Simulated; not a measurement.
System: K2TiF6, space group P-3m1, 9 atoms in the cell, relaxed with r2SCAN.

```xyz
9
Lattice="5.7003 0.0000 0.0000 -2.8502 4.9366 0.0000 0.0000 0.0000 4.6036" Properties=species:S:1:pos:R:3 pbc="T T T"
K     0.0000    3.2911    3.2235
K     2.8502    1.6455    1.3801
Ti    0.0000    0.0000    0.0000
F    -1.5026    4.1586    1.0429
F     0.0000    1.5560    1.0429
F     1.5026    4.1586    1.0429
F     4.3528    0.7780    3.5608
F     1.3475    0.7780    3.5608
F     2.8502    3.3806    3.5608
```

PBE, built-in PAW set, no spin polarisation, no spin-orbit coupling, 6×6×6 k mesh, 420 eV cutoff, Fermi-Dirac smearing of 0.02 eV.

What will the density of states look like?

There is a gap; over the k points computed it is 5.00 eV. Within the window shown, the tallest peak of the filled states lies 0.4 eV under the valence-band top, at about 16 states per eV and cell.

LDA, GGA and most meta-GGA functionals understate gaps. The cell is at 4 GPa in this functional.

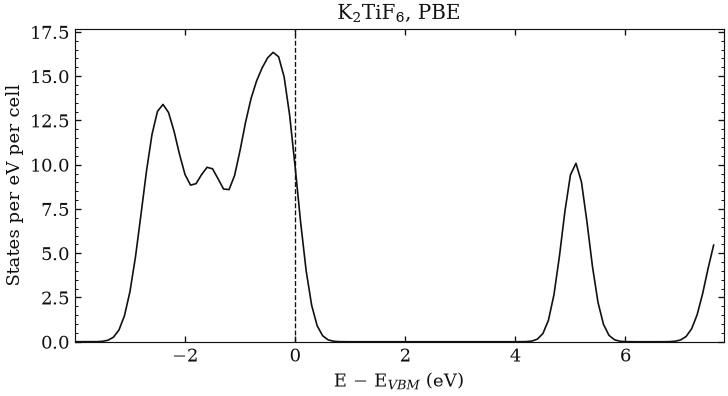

Density of states. Energies are counted from the top of the valence band. The DOS curve is built from the levels of the k mesh with Gaussians 0.55 eV wide, which also blur the band edges; ripples of that width can come from the mesh.

Cost: the PBE band structure behind this (9 atoms in its input) took 4.7 s of wall time on 4 threads of Intel Xeon 6975P-C (Granite Rapids). Launch command: `dft run input.yaml --threads 4 --pin off --max-ram 7372MiB --backend cpu --events-out ev --progress --plain --runs-dir out`. The host was shared, so the time is rough. The program was a development build.
